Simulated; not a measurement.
# Si3NiP4: the cell at several levels of theory

Cell and atoms of Si3NiP4, database structure are relaxed in turn with PBE and r2SCAN.

The runs shown are made with an electronic-structure code. PAW datasets, plane waves, zero pressure. Calculated at 0 K for a non-magnetic cell.

## (1) The structure to begin with

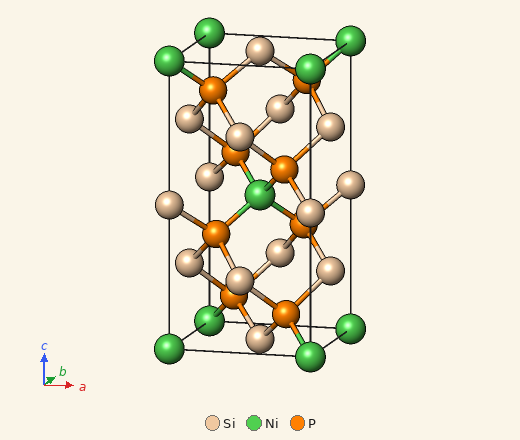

View slightly off an axis; silicon light orange, nickel green, phosphorus orange. The conventional cell is drawn.

Structure file:

```xyz
8
Lattice="-2.5842 2.5842 5.1738 2.5842 -2.5842 5.1738 2.5842 2.5842 -5.1738" Properties=species:S:1:pos:R:3 pbc="T T T"
Si    2.5842    0.0000    2.5869
Si    0.0000    0.0000    5.1738
Si    0.0000    2.5842    2.5869
Ni    0.0000    0.0000    0.0000
P     1.3360    1.3360    3.9463
P     1.2482    1.2482   -1.2275
P    -1.3360    1.3360    6.4014
P     1.3360   -1.3360    6.4014
```

## (2) Relaxing with PBE

input.yaml reads:

```yaml
crystal:
  lattice:
    - [-2.5841953345, 2.5841953345, 5.1738359252]
    - [2.5841953345, -2.5841953345, 5.1738359252]
    - [2.5841953345, 2.5841953345, -5.1738359252]
  atoms:
    - { symbol: Si, position: [0.25, 0.75, 0.5] }
    - { symbol: Si, position: [0.5, 0.5, 0.0] }
    - { symbol: Si, position: [0.75, 0.25, 0.5] }
    - { symbol: Ni, position: [0.0, 0.0, 0.0] }
    - { symbol: P, position: [0.6398707, 0.6398707, 0.51699563] }
    - { symbol: P, position: [0.12287507, 0.12287507, 0.48300437] }
    - { symbol: P, position: [0.87712493, 0.3601293, 0.0] }
    - { symbol: P, position: [0.3601293, 0.87712493, 0.0] }
kpoints:
  mp_grid: { grid: [6, 6, 6] }
hamiltonian:
  xc: pbe
scf:
  occupations: { method: fermi_dirac, width: 0.02 }
relax:
  f_tol: 0.005
  cell: {}
```

Started as:

```bash
dft run input.yaml --threads 4 --pin off --max-ram 5529MiB --backend cpu --events-out ev --progress --plain --runs-dir out
```

The log of the run:

```text
Warning: RAYON_NUM_THREADS=4 ignored (pool sized by the plan → 4); use --threads N
Engine: dft, x86_64-unknown-linux-gnu
Pseudopotentials: kind: paw
Pseudopotential: Si, paw, valence charge 4, recommended cutoff 420 eV (normal), Si.paw
Pseudopotential: Ni, paw, valence charge 18, recommended cutoff 420 eV (normal), Ni.paw
Pseudopotential: P, paw, valence charge 5, recommended cutoff 420 eV (normal), P.paw
Functional definition: PBE
  parameter kappa = 0.804
  parameter beta = 0.06672455060314922
  exchange = pbe_x(kappa = kappa, mu = beta*pi^2/3)
  correlation = pbe_c(beta = beta)
Crystal: 8 atoms, lattice volume = 138.205 Å³
Basis set: ecut = 420 eV, 2705 PW (Γ), exchange–correlation on 90×90×90 points (8 copies of the dense FFT grid, shifted against one another)
Bands: 33, of which v1, the nominal top of the filled ones, is band 25 counted from 1 (24 counted from 0)
Symmetry: 8 space group operations
Space group: I-42m (ITA 121), of the structure as read, at distance tolerance 5.2e-5 Å
k-points: 30 of 216 (time reversal used)
Non-local potential: Si, projectors of the file, l = 0: 2, l = 1: 2, l = 2: 2
Non-local potential: Ni, projectors of the file, l = 0: 3, l = 1: 2, l = 2: 3, l = 3: 1
Non-local potential: P, projectors of the file, l = 0: 2, l = 1: 2, l = 2: 2
PAW form: soft (Blöchl's): semilocal exchange-correlation on the pseudo side does not see the compensation charge
PAW one-centre angular grid: Si, 110 points (default); XC on 64 Gauss nodes
PAW one-centre angular grid: Ni, 590 points (default); XC on 64 Gauss nodes
PAW one-centre angular grid: P, 110 points (default); XC on 64 Gauss nodes
Initial density: superposition of atomic densities (neutral atoms: chi_scale 0, normalization atom), corrected by the library's trained network
Initial wavefunctions: pseudopotential atomic-orbital guess
Functional: x = pbe(κ = 0.804, μ = 0.2195149727645171), c = pbe(β = 0.06672455060314922)
SCF iter   1: F=—  HF=-10771.956001 eV  |F-HF|=—  |Δ(HF+E_count)|=         —  Δρ=3.72e-3  dr2=2.33e-2  ethr=1.77e-3  ⟨swp⟩=9.5  Hψ=5778  notcnv=0
preconditioner: auto → Resta (q_TF=auto, 2.303 Å⁻¹)  ε∞=7.5  [insulator: Δε(μ)=0.298 eV  Ē_g=8.056 eV  σ=0.020 eV  W_gap=1.00  n_scr=30 (ndim 8)  ℏωp=20.5 eV  f_vac=0.000  D(μ)=0.00/eV (n_scr^D=0)  ε∞_Penn≈7.5]
SCF iter   2: F=—  HF=-10771.952597 eV  |F-HF|=—  |Δ(HF+E_count)|=   3.40e-3  Δρ=2.78e-3  dr2=1.36e-2  ethr=4.65e-5  ⟨swp⟩=2.2  Hψ=1824  notcnv=0  defer=68
SCF iter   3: F=—  HF=-10771.952570 eV  |F-HF|=—  |Δ(HF+E_count)|=   2.69e-5  Δρ=3.52e-3  dr2=1.48e-2  ethr=2.71e-5  ⟨swp⟩=3.0  Hψ=1626  notcnv=0  defer=68
SCF iter   4: F=—  HF=-10771.951715 eV  |F-HF|=—  |Δ(HF+E_count)|=   8.55e-4  Δρ=1.73e-3  dr2=4.06e-3  ethr=2.71e-5  ⟨swp⟩=2.0  Hψ=1030  notcnv=0  defer=68
SCF iter   5: F=—  HF=-10771.951421 eV  |F-HF|=—  |Δ(HF+E_count)|=   2.94e-4  Δρ=7.80e-4  dr2=7.76e-4  ethr=8.12e-6  ⟨swp⟩=1.0  Hψ=923  notcnv=0  defer=68
SCF iter   6: F=—  HF=-10771.951360 eV  |F-HF|=—  |Δ(HF+E_count)|=   6.02e-5  Δρ=1.58e-4  dr2=3.31e-5  ethr=1.55e-6  ⟨swp⟩=1.9  Hψ=1016  notcnv=0  defer=68
SCF iter   7: F=—  HF=-10771.951374 eV  |F-HF|=—  |Δ(HF+E_count)|=   1.38e-5  Δρ=3.61e-5  dr2=1.47e-6  ethr=6.61e-8  ⟨swp⟩=2.3  Hψ=1264  notcnv=0  defer=68
SCF iter   8: F=-10771.951374 eV  HF=-10771.951374 eV  |F-HF|=7.04e-9  |Δ(HF+E_count)|=   2.98e-8  Δρ=4.32e-6  dr2=2.33e-8  ethr=2.00e-10  ⟨swp⟩=4.3  Hψ=4396  notcnv=0
SCF 1 converged in 8 iterations: F = -10771.951374 eV  dr2 = 2.33e-8
relax step   1: F+E_penalty+E_count = -10771.95137409 eV  Δ(F+E_penalty+E_count) = +0.000e0 eV  max|allowed force component| = 1.490e-2 eV/Å  Δτ_max = 0.0000 Å  P = +2.682 GPa  Ω = 138.205 Å³  (8 SCF iters, dr2 threshold 1.00e-7 eV, accepted)
Crystal: 8 atoms, lattice volume = 140.374 Å³
Basis set: ecut = 420 eV, 2793 PW (Γ), exchange–correlation on 90×90×90 points (8 copies of the dense FFT grid, shifted against one another)
Initial density: handed on by an earlier stage of this run
Initial wavefunctions: those handed on with the density
iter 1 solved again at ethr=5.86e-6 eV; its pass at ethr=3.10e-3 eV (dr2=2.93e-3 eV) is discarded
SCF iter   1: F=—  HF=-10771.975921 eV  |F-HF|=—  |Δ(HF+E_count)|=         —  Δρ=1.14e-3  dr2=2.77e-3  ethr=5.86e-6  ⟨swp⟩=3.0  Hψ=5883  notcnv=0
preconditioner: auto → Resta (q_TF=auto, 2.297 Å⁻¹)  ε∞=7.5  [insulator: Δε(μ)=0.314 eV  Ē_g=7.986 eV  σ=0.020 eV  W_gap=1.00  n_scr=30 (ndim 8)  ℏωp=20.3 eV  f_vac=0.000  D(μ)=0.00/eV (n_scr^D=0)  ε∞_Penn≈7.5]
SCF iter   2: F=—  HF=-10771.975443 eV  |F-HF|=—  |Δ(HF+E_count)|=   4.78e-4  Δρ=6.90e-4  dr2=1.07e-3  ethr=5.55e-6  ⟨swp⟩=1.0  Hψ=990  notcnv=0
SCF iter   3: F=—  HF=-10771.975241 eV  |F-HF|=—  |Δ(HF+E_count)|=   2.02e-4  Δρ=1.14e-4  dr2=1.69e-5  ethr=2.13e-6  ⟨swp⟩=2.7  Hψ=1702  notcnv=0
SCF iter   4: F=—  HF=-10771.975263 eV  |F-HF|=—  |Δ(HF+E_count)|=   2.18e-5  Δρ=6.79e-5  dr2=4.34e-6  ethr=3.37e-8  ⟨swp⟩=2.0  Hψ=1620  notcnv=0
SCF iter   5: F=—  HF=-10771.975264 eV  |F-HF|=—  |Δ(HF+E_count)|=   6.73e-7  Δρ=2.50e-5  dr2=8.27e-7  ethr=8.69e-9  ⟨swp⟩=2.7  Hψ=1702  notcnv=0
SCF iter   6: F=-10771.975264 eV  HF=-10771.975264 eV  |F-HF|=9.54e-9  |Δ(HF+E_count)|=   1.00e-7  Δρ=4.29e-6  dr2=1.85e-8  ethr=1.60e-9  ⟨swp⟩=4.6  Hψ=3105  notcnv=0
SCF 2 converged in 6 iterations: F = -10771.975264 eV  dr2 = 1.85e-8
relax step   2: F+E_penalty+E_count = -10771.97526407 eV  Δ(F+E_penalty+E_count) = -2.389e-2 eV  max|allowed force component| = 2.371e-3 eV/Å  Δτ_max = 0.0003 Å  P = +0.921 GPa  Ω = 140.374 Å³  energy of the carried Pulay correction = -3.689e-4 eV  (6 SCF iters, dr2 threshold 8.00e-7 eV, accepted)
Crystal: 8 atoms, lattice volume = 141.547 Å³
iter 1 solved again at ethr=1.46e-6 eV; its pass at ethr=3.10e-3 eV (dr2=7.31e-4 eV) is discarded
SCF iter   1: F=—  HF=-10771.978741 eV  |F-HF|=—  |Δ(HF+E_count)|=         —  Δρ=6.34e-4  dr2=8.49e-4  ethr=1.46e-6  ⟨swp⟩=3.0  Hψ=5672  notcnv=0
preconditioner: auto → Resta (q_TF=auto, 2.294 Å⁻¹)  ε∞=7.5  [insulator: Δε(μ)=0.320 eV  Ē_g=7.947 eV  σ=0.020 eV  W_gap=1.00  n_scr=30 (ndim 8)  ℏωp=20.2 eV  f_vac=0.000  D(μ)=0.00/eV (n_scr^D=0)  ε∞_Penn≈7.5]
SCF iter   2: F=—  HF=-10771.978606 eV  |F-HF|=—  |Δ(HF+E_count)|=   1.35e-4  Δρ=3.66e-4  dr2=3.02e-4  ethr=1.46e-6  ⟨swp⟩=1.0  Hψ=990  notcnv=0
SCF iter   3: F=—  HF=-10771.978555 eV  |F-HF|=—  |Δ(HF+E_count)|=   5.18e-5  Δρ=1.17e-4  dr2=1.46e-5  ethr=6.04e-7  ⟨swp⟩=2.6  Hψ=1653  notcnv=0
SCF iter   4: F=—  HF=-10771.978556 eV  |F-HF|=—  |Δ(HF+E_count)|=   1.55e-6  Δρ=3.90e-5  dr2=1.81e-6  ethr=2.91e-8  ⟨swp⟩=2.6  Hψ=1615  notcnv=0
iter 5 did not close the SCF: its close was put off for the readings that it lacked (scf_convergence_deferred on its scf_iter line)
SCF iter   5: F=-10771.978558 eV  HF=-10771.978558 eV  |F-HF|=3.63e-8  |Δ(HF+E_count)|=   1.63e-6  Δρ=8.27e-6  dr2=1.77e-7  ethr=3.62e-9  ⟨swp⟩=2.0  Hψ=1616  notcnv=0
SCF iter   6: F=-10771.978558 eV  HF=-10771.978558 eV  |F-HF|=6.77e-10  |Δ(HF+E_count)|=   9.25e-8  Δρ=2.60e-6  dr2=9.68e-9  ethr=3.53e-10  ⟨swp⟩=2.8  Hψ=3602  notcnv=0
SCF 3 converged in 6 iterations: F = -10771.978558 eV  dr2 = 9.68e-9
relax step   3: F+E_penalty+E_count = -10771.97855777 eV  Δ(F+E_penalty+E_count) = -3.294e-3 eV  max|allowed force component| = 2.718e-3 eV/Å  Δτ_max = 0.0008 Å  P = +0.037 GPa  Ω = 141.547 Å³  energy of the carried Pulay correction = -5.661e-4 eV  (6 SCF iters, dr2 threshold 8.00e-7 eV, accepted)
Crystal: 8 atoms, lattice volume = 141.551 Å³
iter 1 solved again at ethr=1.23e-7 eV; its pass at ethr=3.10e-3 eV (dr2=6.14e-5 eV) is discarded
SCF iter   1: F=—  HF=-10771.978369 eV  |F-HF|=—  |Δ(HF+E_count)|=         —  Δρ=2.10e-4  dr2=7.11e-5  ethr=1.23e-7  ⟨swp⟩=3.0  Hψ=5284  notcnv=0
preconditioner: auto → Resta (q_TF=auto, 2.294 Å⁻¹)  ε∞=7.5  [insulator: Δε(μ)=0.334 eV  Ē_g=7.950 eV  σ=0.020 eV  W_gap=1.00  n_scr=30 (ndim 8)  ℏωp=20.2 eV  f_vac=0.000  D(μ)=0.00/eV (n_scr^D=0)  ε∞_Penn≈7.5]
SCF iter   2: F=—  HF=-10771.978361 eV  |F-HF|=—  |Δ(HF+E_count)|=   8.45e-6  Δρ=1.05e-4  dr2=1.68e-5  ethr=1.23e-7  ⟨swp⟩=1.6  Hψ=1175  notcnv=0
SCF iter   3: F=—  HF=-10771.978355 eV  |F-HF|=—  |Δ(HF+E_count)|=   6.11e-6  Δρ=2.82e-5  dr2=7.83e-7  ethr=3.36e-8  ⟨swp⟩=2.0  Hψ=1418  notcnv=0
SCF iter   4: F=—  HF=-10771.978372 eV  |F-HF|=—  |Δ(HF+E_count)|=   1.75e-5  Δρ=7.46e-6  dr2=7.53e-8  ethr=1.57e-9  ⟨swp⟩=2.2  Hψ=1510  notcnv=0
iter 5 did not close the SCF: its close was put off for the readings that it lacked (scf_convergence_deferred on its scf_iter line)
SCF iter   5: F=-10771.978372 eV  HF=-10771.978372 eV  |F-HF|=1.78e-9  |Δ(HF+E_count)|=   1.41e-8  Δρ=1.53e-6  dr2=4.13e-9  ethr=1.51e-10  ⟨swp⟩=2.3  Hψ=1501  notcnv=0
SCF iter   6: F=-10771.978372 eV  HF=-10771.978372 eV  |F-HF|=1.60e-10  |Δ(HF+E_count)|=   2.45e-9  Δρ=4.28e-7  dr2=3.22e-10  ethr=8.27e-12  ⟨swp⟩=3.0  Hψ=3816  notcnv=0
SCF 4 converged in 6 iterations: F = -10771.978372 eV  dr2 = 3.22e-10
relax step   4: F+E_penalty+E_count = -10771.97837245 eV  Δ(F+E_penalty+E_count) = +1.853e-4 eV  max|allowed force component| = 3.439e-2 eV/Å  Δτ_max = 0.0025 Å  P = +0.043 GPa  Ω = 141.551 Å³  energy of the carried Pulay correction = -5.667e-4 eV  (6 SCF iters, dr2 threshold 1.03e-8 eV, rejected (line search))
Crystal: 8 atoms, lattice volume = 141.591 Å³
iter 1 solved again at ethr=1.15e-7 eV; its pass at ethr=3.10e-3 eV (dr2=5.77e-5 eV) is discarded
SCF iter   1: F=—  HF=-10771.978555 eV  |F-HF|=—  |Δ(HF+E_count)|=         —  Δρ=1.98e-4  dr2=6.44e-5  ethr=1.15e-7  ⟨swp⟩=3.1  Hψ=5676  notcnv=0
preconditioner: auto → Resta (q_TF=auto, 2.294 Å⁻¹)  ε∞=7.5  [insulator: Δε(μ)=0.326 eV  Ē_g=7.949 eV  σ=0.020 eV  W_gap=1.00  n_scr=30 (ndim 8)  ℏωp=20.2 eV  f_vac=0.000  D(μ)=0.00/eV (n_scr^D=0)  ε∞_Penn≈7.5]
SCF iter   2: F=—  HF=-10771.978549 eV  |F-HF|=—  |Δ(HF+E_count)|=   6.39e-6  Δρ=1.04e-4  dr2=1.73e-5  ethr=1.15e-7  ⟨swp⟩=1.3  Hψ=1141  notcnv=0
SCF iter   3: F=—  HF=-10771.978544 eV  |F-HF|=—  |Δ(HF+E_count)|=   4.29e-6  Δρ=1.73e-5  dr2=4.82e-7  ethr=3.45e-8  ⟨swp⟩=2.1  Hψ=1464  notcnv=0
SCF iter   4: F=—  HF=-10771.978562 eV  |F-HF|=—  |Δ(HF+E_count)|=   1.75e-5  Δρ=7.93e-6  dr2=8.92e-8  ethr=9.64e-10  ⟨swp⟩=2.2  Hψ=1553  notcnv=0
SCF iter   5: F=—  HF=-10771.978562 eV  |F-HF|=—  |Δ(HF+E_count)|=   7.35e-9  Δρ=2.30e-6  dr2=7.68e-9  ethr=1.78e-10  ⟨swp⟩=2.5  Hψ=1458  notcnv=0
SCF iter   6: F=—  HF=-10771.978562 eV  |F-HF|=—  |Δ(HF+E_count)|=   2.03e-9  Δρ=7.78e-7  dr2=1.14e-9  ethr=1.54e-11  ⟨swp⟩=2.5  Hψ=1619  notcnv=0
SCF iter   7: F=-10771.978562 eV  HF=-10771.978562 eV  |F-HF|=5.46e-12  |Δ(HF+E_count)|=  3.24e-10  Δρ=1.91e-7  dr2=5.33e-11  ethr=1.00e-12  ⟨swp⟩=4.1  Hψ=4568  notcnv=0
SCF 5 converged in 7 iterations: F = -10771.978562 eV  dr2 = 5.33e-11
relax step   5: F+E_penalty+E_count = -10771.97856181 eV  Δ(F+E_penalty+E_count) = -4.034e-6 eV  max|allowed force component| = 4.211e-4 eV/Å  Δτ_max = 0.0001 Å  P = +0.005 GPa  Ω = 141.591 Å³  energy of the carried Pulay correction = -5.735e-4 eV  (7 SCF iters, accepted)
Initial wavefunctions: pseudopotential atomic-orbital guess (no wavefunctions were taken with the density)
iter 1 solved again at ethr=6.67e-6 eV; its pass at ethr=3.10e-3 eV (dr2=3.34e-3 eV) is discarded
SCF iter   1: F=—  HF=-10771.978343 eV  |F-HF|=—  |Δ(HF+E_count)|=         —  Δρ=2.20e-4  dr2=1.54e-6  ethr=6.67e-6  ⟨swp⟩=3.6  Hψ=8468  notcnv=0
eigensolver tolerance schedule: the retry pair's looser diagonalisation over-reported the residual by 2161.93 of it (diagonalisation noise at an unbounded share of the residual, at the tolerance the schedule requests for it); recorded, not acted on — ethr = c·dr2/N_el stays at c = 1.0e-1
preconditioner: auto → Resta (q_TF=auto, 2.294 Å⁻¹)  ε∞=7.5  [insulator: Δε(μ)=0.327 eV  Ē_g=7.948 eV  σ=0.020 eV  W_gap=1.00  n_scr=30 (ndim 8)  ℏωp=20.2 eV  f_vac=0.000  D(μ)=0.00/eV (n_scr^D=0)  ε∞_Penn≈7.5]
SCF iter   2: F=—  HF=-10771.978987 eV  |F-HF|=—  |Δ(HF+E_count)|=   6.44e-4  Δρ=1.11e-4  dr2=3.81e-7  ethr=3.09e-9  ⟨swp⟩=3.0  Hψ=2142  notcnv=0
SCF iter   3: F=—  HF=-10771.979203 eV  |F-HF|=—  |Δ(HF+E_count)|=   2.16e-4  Δρ=6.62e-6  dr2=9.20e-9  ethr=7.62e-10  ⟨swp⟩=2.6  Hψ=1575  notcnv=0
SCF iter   4: F=—  HF=-10771.979204 eV  |F-HF|=—  |Δ(HF+E_count)|=   5.98e-7  Δρ=1.09e-6  dr2=1.20e-9  ethr=1.84e-11  ⟨swp⟩=2.4  Hψ=1555  notcnv=0
SCF iter   5: F=—  HF=-10771.979204 eV  |F-HF|=—  |Δ(HF+E_count)|=   2.79e-9  Δρ=4.12e-7  dr2=1.80e-10  ethr=2.40e-12  ⟨swp⟩=2.3  Hψ=1304  notcnv=0
SCF iter   6: F=-10771.979204 eV  HF=-10771.979204 eV  |F-HF|=1.82e-12  |Δ(HF+E_count)|=  2.18e-11  Δρ=4.09e-8  dr2=2.68e-12  ethr=1.00e-12  ⟨swp⟩=5.0  Hψ=3729  notcnv=0
SCF 6 converged in 6 iterations: F = -10771.979204 eV  dr2 = 2.68e-12
relax step   6: F+E_penalty+E_count = -10771.97920359 eV  Δ(F+E_penalty+E_count) = -6.418e-4 eV  max|allowed force component| = 4.619e-4 eV/Å  Δτ_max = 0.0000 Å  P = +0.013 GPa  Ω = 141.591 Å³  stress off target by 2.06e-2 GPa  SCF on the basis re-selected at this cell (its energy is not comparable with the rows above)  (6 SCF iters)
basis re-selected at this cell: Δ(F+E_penalty+E_count) = -6.418e-4 eV, ΔP = +0.008 GPa vs the last step (what re-selecting the basis moved, of the pressure what is left beyond the Pulay correction that the steps carried, after the strain that the cell walked since its last selection, with what the two solves' SCF thresholds leave and, on support functions, any second-order correction that the steps lacked; it is no measure of the basis error at this ecutwfc). This SCF's stress stands 2.06e-2 GPa from its target on what of the cell is left free (relax.cell.stress_tol is 5.00e-2 GPa) and its largest allowed force component is 4.62e-4 eV/Å (relax.f_tol is 5.00e-3 eV/Å): within both
SCF converged after 6 iterations
Free energy (F): -10771.979204 eV
Harris-Foulkes:  -10771.979204 eV  (|F-HF|=1.82e-12)
Internal energy: -10771.979201 eV  (E = F + TS)
E sigma→0 (E₀):  -10771.979202 eV
Entropy (-TS):   -0.000003 eV (-0.000 meV/atom)
Fermi energy:    8.708453 eV
--- Per-component energies (eV) ---
  E_band       = -393.359674
  E_kinetic    = 692.481794
  E_local      = -6259.803413  (includes V_loc(G=0)·N_el)
  E_nonlocal   = 845.592857
  E_hartree    = 2694.365884
  E_xc         = -499.603833
  E_vxc        = -497.040262  (∫ρ·V_xc dr)
  E_paw        = -5445.320483  (= ΣΔE_a)
  E_vpaw       = -563.323009  (= ΣTr[D̂ρ^β])
  E_aug_tail   = 0.000554  (compensation charges beyond the density's cutoff)
  E_ewald      = -2799.692561
  E_smearing   = -0.000003  (= −TS)
  E_closure    = 0.000000  (closes the sum)
  Σ components = -10771.979204   (vs F -10771.979204, Δ=0.00e0)
--- Forces (eV/Å), atoms counted from 1 ---
  atom   1  Si    -0.00000000    -0.00000000     0.00000000
  atom   2  Si    -0.00000000     0.00000000     0.00000000
  atom   3  Si    -0.00000000    -0.00000000     0.00000000
  atom   4  Ni     0.00000000     0.00000000     0.00000000
  atom   5  P      0.00035845     0.00035845     0.00046189
  atom   6  P     -0.00035845    -0.00035845     0.00046189
  atom   7  P     -0.00035845     0.00035845    -0.00046189
  atom   8  P      0.00035845    -0.00035845    -0.00046189
  max |Σ_I F_I| component: 1.79e-16 eV/Å
--- Stress (GPa, compression-positive) ---
        0.009330       0.000000      -0.000000
       -0.000000       0.009330       0.000000
       -0.000000       0.000000       0.020611
  P = ⅓ Tr σ = 0.0131 GPa (0.131 kbar)
--- Relaxed structure (5 steps of the walk, 4 accepted, 1 SCFs on fresh bases) ---
  F+E_penalty+E_count = -10771.97920359 eV   max|allowed force component| = 4.619e-4 eV/Å   (the final SCF, on the basis selected at the relaxed cell)
  cell:  # Å, volume = 141.5911 Å³
    - [-2.604236008150566, 2.604236008150566, 5.219336698200822]
    - [2.604236008150566, -2.604236008150566, 5.219336698200822]
    - [2.604236008150566, 2.604236008150566, -5.219336698200822]
  atoms:
    - { symbol: Si, position: [0.25000000000000006, 0.7499999999999999, 0.49999999999999994] }
    - { symbol: Si, position: [0.5, 0.5, -4.582526891696736e-19] }
    - { symbol: Si, position: [0.7499999999999999, 0.25000000000000006, 0.49999999999999994] }
    - { symbol: Ni, position: [2.7826322845357367e-21, 1.7993092331255953e-21, -1.966646102820947e-21] }
    - { symbol: P, position: [0.6399983882226885, 0.6399983882226885, 0.5170346407842092] }
    - { symbol: P, position: [0.12296374743847933, 0.12296374743847933, 0.4829653592157908] }
    - { symbol: P, position: [0.8770362525615207, 0.3600016117773113, 0.0] }
    - { symbol: P, position: [0.3600016117773113, 0.8770362525615207, 0.0] }
```

Run time: 6.7 s. Hardware: 4 threads of AMD EPYC 9R45 (Zen 5), shared host; peak memory 0.56 GiB.

Step by step:

| step | energy change (meV/atom) | largest force (eV/Å) | pressure (GPa) | volume (Å³/atom) |
| --- | --- | --- | --- | --- |
| 1 | 0.0 | 0.0149 | 2.68 | 17.276 |
| 2 | -3.0 | 0.0024 | 0.92 | 17.547 |
| 3 | -3.4 | 0.0027 | 0.04 | 17.693 |
| 4* | -3.4 | 0.0344 | 0.04 | 17.694 |
| 5 | -3.4 | 0.0004 | 0.01 | 17.699 |
| 6 | -3.5 | 0.0005 | 0.01 | 17.699 |

A star marks a trial step that the optimiser took back.

Step 6 solves the same cell on a plane-wave basis chosen anew, so the energy can jump there without a move.

The table lists every geometry solved, with passes on a fresh basis, whose energies don't compare exactly with the rows above.

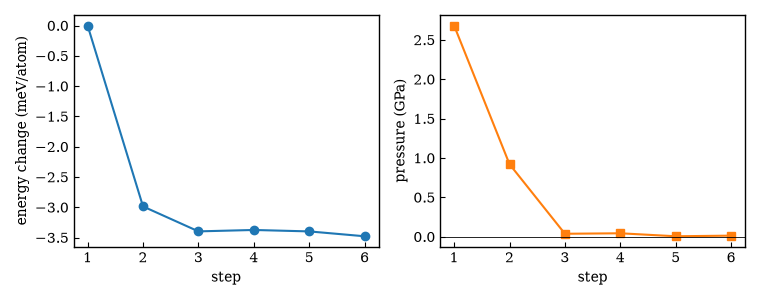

Energy and pressure along the relaxation.

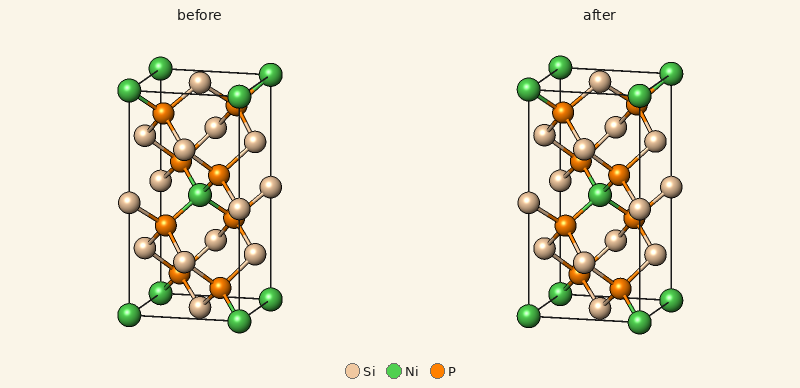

Start and end of the relaxation side by side.

|  | before | after | change |
| --- | --- | --- | --- |
| a (Å) | 5.168 | 5.208 | +0.78 % |
| c (Å) | 10.348 | 10.439 | +0.88 % |
| volume (Å³/atom) | 17.276 | 17.699 | +2.45 % |
| shortest distance (Å) | 2.150 | 2.167 | +0.77 % |
| space group | I-42m | I-42m | same |

(Continued in part 2 of 2.)
